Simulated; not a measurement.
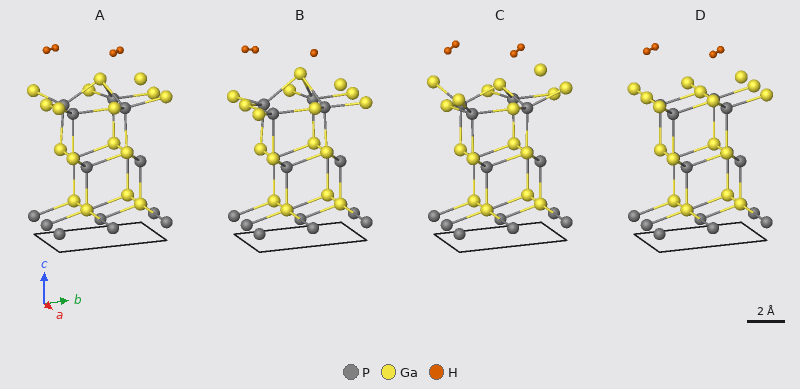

4 geometries from one constrained relaxation of a slab of composition Ga₃P₃H (cut from the F-43m phase), in shuffled order. A ball-and-stick model of the cell of the calculation, outlined in the plane, without the vacuum (origin shifted), seen slightly off an axis.

Case: 2 H2 a cell, tilted, over a top Ga site. The slab is the (1 1 1) face of GaP with H2 on it. 12 atoms are held fixed.

These are results of DFT PBE+D3(BJ), scalar-relativistic, plane waves, PAW, not measurements. Set-up: plane-wave cutoff 420 eV; k-point mesh 3 × 3 × 1; occupations gaussian; smearing width 0.05 eV; no spin polarisation; dipole correction; atoms relaxed in a fixed cell; force threshold 0.04 eV/Å; at most 100 steps.

**Order the frames from highest to lowest energy.**

D, C, A, B. They are steps 0, 3, 7, 15, at +0.768 eV per cell of the calculation, +0.466 eV per cell of the calculation, +0.195 eV per cell of the calculation relative to the last. The atom that moves furthest is a Ga atom (1.01 Å along the normal (+c)). By element the largest moves are Ga 1.01 Å, H 0.38 Å, P 0.20 Å. The cell stays as it was. Some distances before and after: Ga–P 2.324 → 2.617 Å, Ga–P 2.324 → 2.291 Å, Ga–P 2.324 → 2.348 Å, Ga–P 2.338 → 2.361 Å. Bond angles that change, for instance: P–Ga–P 111.9° → 84.3°, Ga–P–Ga 106.9° → 133.5°, Ga–P–Ga 106.9° → 133.5°. After 14 accepted moves (15 points after the start) the energy has fallen by 0.768 eV per cell of the calculation. Largest force component left free by the constraints: 0.35 eV/Å at the start, 0.0058 eV/Å at the end. 1 step only repeated the SCF at the same geometry. The forces were under the threshold at step 11 (counted from 0), but the run went on from there. Cost: 6.9 min on 4 threads of Intel(R) Xeon(R) Platinum 8488C (Sapphire Rapids), with other jobs on the host, peak memory 3.6 GiB.

Limits of the set-up: the periodic images lie only 7.7 Å apart, so the values are limited by the cell's size.
